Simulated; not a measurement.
# Calculations on TiH2

## 1. Relaxation

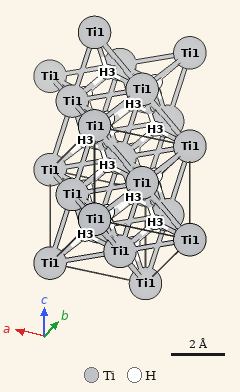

This is the input geometry for a relaxation of a crystal of TiH2 (set up in Fm-3m). Style: ball-and-stick. Shown: the conventional cell (4 times the calculation's cell), repeated 1 × 1 × 2 with one cell outlined, from a free direction. Lengths and directions refer to the drawn axes.

Case: relaxed at 90 GPa.

Theory: DFT PBE, scalar-relativistic, plane waves, PAW.

Input file:
```yaml
crystal:
  lattice:
    - [0.0, 1.9960524422, 1.9960524422]
    - [1.9960524422, 0.0, 1.9960524422]
    - [1.9960524422, 1.9960524422, 0.0]
  atoms:
    - { symbol: Ti, position: [0.0, 0.0, 0.0] }
    - { symbol: H, position: [0.25, 0.25, 0.25] }
    - { symbol: H, position: [0.75, 0.75, 0.75] }
basis:
  ecutwfc: 420
kpoints:
  mp_grid: { grid: [18, 18, 18] }
hamiltonian:
  xc: pbe
scf:
  occupations: { method: gaussian, width: 0.1 }
output:
  forces: true
  stress: true
  eigenvalues: true
relax:
  adjacent_minimum: "off"
  f_tol: 0.008
  max_steps: 50
  cell: { stress_tol: 0.08, p_target: 90.0 }
```

Q: Where does the relaxation end?

A: Over 3 accepted moves (4 points after the start) the energy rises by 71.0 meV per atom. With the target pressure of 90 GPa, the enthalpy E + pV changes by −4.8 meV per atom. All forces vanish by symmetry, so only the cell relaxes. The pressure goes from 78.95 to 89.97 GPa. The SCF was repeated once at an unchanged geometry on a basis and grid sized afresh for the cell, which shifted the energy by 0.3 meV per atom at most. No atom moves by more than 0.005 Å relative to the cell. The drawn cell changes as follows: a = b = c 3.992 → 3.958 Å (−0.9 %); the volume changes by −2.5 %. Some distances before and after: Ti1–Ti1 2.823 → 2.799 Å, Ti1–H2 1.729 → 1.714 Å. The space group stays Fm-3m (No. 225).

Step by step:

| step | E − E(0), meV/atom | pressure, GPa | volume, Å³/atom | note |
| --- | --- | --- | --- | --- |
| 0 | 0.00 | 78.95 | 5.302 |  |
| 1 | 105.14 | 95.28 | 5.107 |  |
| 2 | 69.83 | 89.86 | 5.169 |  |
| 3 | 70.74 | 90.00 | 5.167 |  |
| 4 | 71.00 | 89.97 | 5.167 | same geometry, new basis |

After the run, drawn alike:

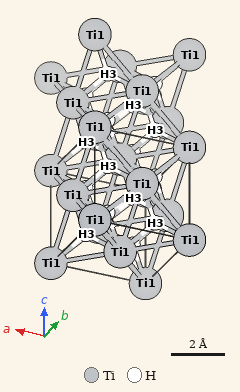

## 2. A change

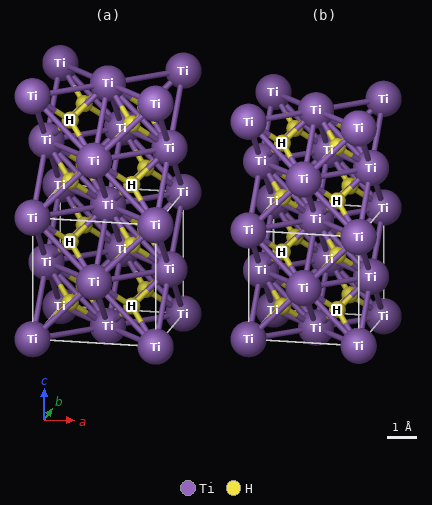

Left: crystalline TiH$_{2}$ (set up in Fm-3m). Right: the same structure after one change, at the same scale. A ball-and-stick model of the conventional cell (4 times the calculation's cell), repeated 1 × 1 × 2 with one cell outlined, seen slightly off an axis. Lengths and directions refer to the drawn axes.

Level of theory: DFT PBE, scalar-relativistic, plane waves, PAW. (plane-wave cutoff 420 eV; occupations gaussian; smearing width 0.1 eV; no spin polarisation) The k-mesh is chosen for each cell (16×16×16, 18×18×18).

The crystal is put under a hydrostatic pressure of 90 GPa. Cell and atoms are relaxed at that pressure.

Question: What does the change do?

Answer: The drawn cell changes as follows: a = b = c 4.423 → 3.958 Å (−10.5 %); the volume changes by −28.3 %. No atom moves by more than 0.005 Å relative to the cell. Some distances before and after: Ti–Ti 3.127 → 2.799 Å, H–Ti 1.915 → 1.714 Å. The space group stays Fm-3m (No. 225). Energy change: +436 meV per atom. (The two runs use different k-meshes.) The pressure goes from 0.0 to 90.0 GPa.

## 3. Series

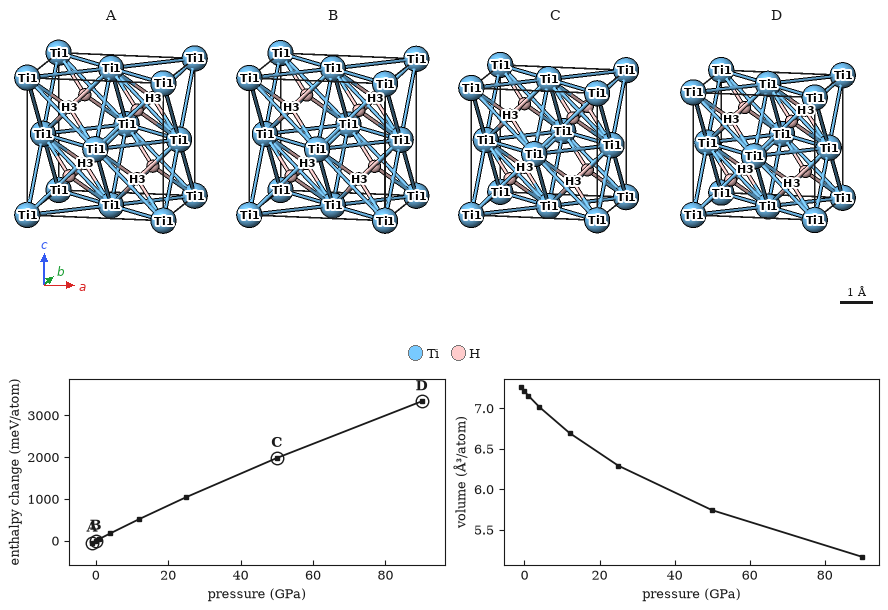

Members of a series of calculations on a crystal of TiH$_{2}$ (set up in Fm-3m), marked on the first curve. Style: ball-and-stick. Shown: the conventional cell (4 times the calculation's cell), slightly off an axis. Lengths and directions refer to the drawn axes.

These are results of DFT PBE, scalar-relativistic, plane waves, PAW, not measurements. Settings: plane-wave cutoff 420 eV; occupations gaussian; smearing width 0.1 eV; no spin polarisation. The k-mesh is chosen for each cell (16×16×16, 18×18×18).

Q: How does the crystal respond to pressure?

A: The structure is relaxed at several pressures. A (pressure −1.0 GPa): enthalpy change −45.1 meV/atom, volume 7.26 Å³ per atom. B (pressure 0.0 GPa): enthalpy change 0.0 meV/atom, volume 7.21 Å³ per atom. C (pressure 50.0 GPa): enthalpy change 1982 meV/atom, volume 5.74 Å³ per atom. D (pressure 90.0 GPa): enthalpy change 3338 meV/atom, volume 5.17 Å³ per atom. The rest compares A with D. Cell: a = b = c 4.433 → 3.958 Å (−10.7 %). Volume −28.8 %. Among the bonded contacts that change: Ti–Ti 3.135 → 2.799 Å, H–Ti 1.920 → 1.714 Å.

Timing: 8 of the runs behind this (inputs of 3 atoms) needed 6.6 to 13 s of wall time each (median 11 s), on one thread (processor not recorded). Of these: PBE cell relaxation, 12 s. The program was a development build.
